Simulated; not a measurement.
This input was run:

```
crystal:
  lattice:
    - [3.7215395944, 0.0, 0.0]
    - [-1.8607697972, 3.2229478299, 0.0]
    - [0.0, 0.0, 31.8415096473]
  atoms:
    - { symbol: S, position: [0.6666666667, 0.3333333333, 0.4541937806] }
    - { symbol: Zr, position: [0.0, 0.0, 0.5] }
    - { symbol: S, position: [0.3333333333, 0.6666666667, 0.5458062194] }
  periodic: [true, true, false]
basis:
  ecutwfc: 420
kpoints:
  mp_grid: { grid: [9, 9, 1] }
  band_path:
    path:
      - [0, 0, 0]
      - [0.5, 0, 0]
      - [0.333333333333, 0.333333333333, 0]
      - [0, 0, 0]
    npoints: 8
hamiltonian:
  xc: pbe
  dispersion: d3bj
scf:
  occupations: { method: gaussian, width: 0.02 }
output:
  forces: true
  stress: true
  eigenvalues: true
relax:
  adjacent_minimum: "off"
  f_tol: 0.01
  max_steps: 40
```

What does the calculation give for the electronic structure? The path is Γ–M–K–Γ.

A semiconductor. The gap along this path is 1.33 eV and indirect, from the valence-band top at Γ to the conduction-band bottom at M; the smallest direct gap is 1.70 eV, at Γ. Two bands meet at the valence-band top at Γ: it is doubly degenerate (spin aside). The top valence band spans 1.4 eV and the lowest conduction band 1.0 eV. The direct gaps are 2.27 eV at M, 3.75 eV at K and 1.70 eV at Γ.

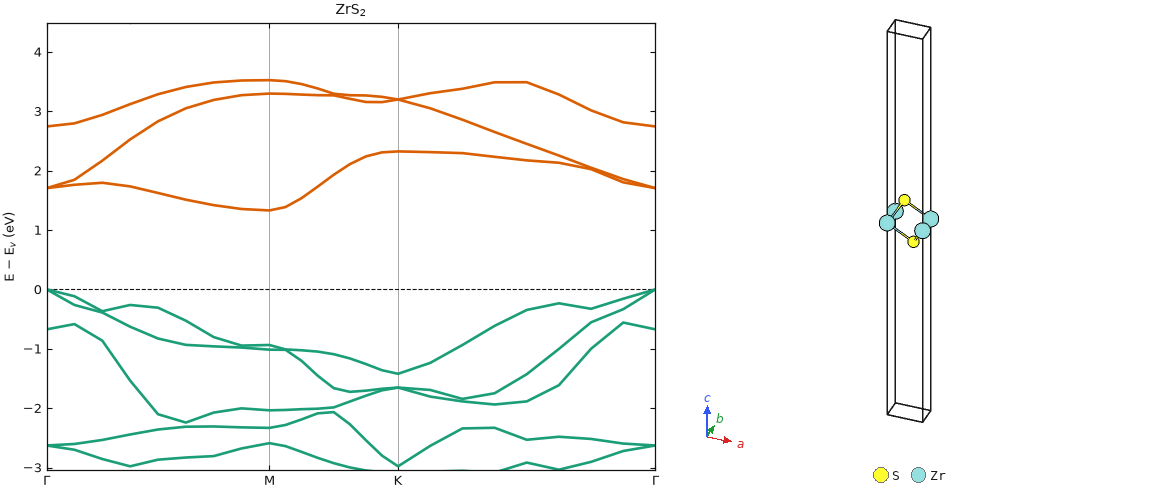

Band structure, beside the structure. Energies are counted from the top of the valence band.

The PBE+D3(BJ) relaxation behind this (3 atoms in its input) took 28 s (wall time) on one thread (processor not recorded). The program was a development build.
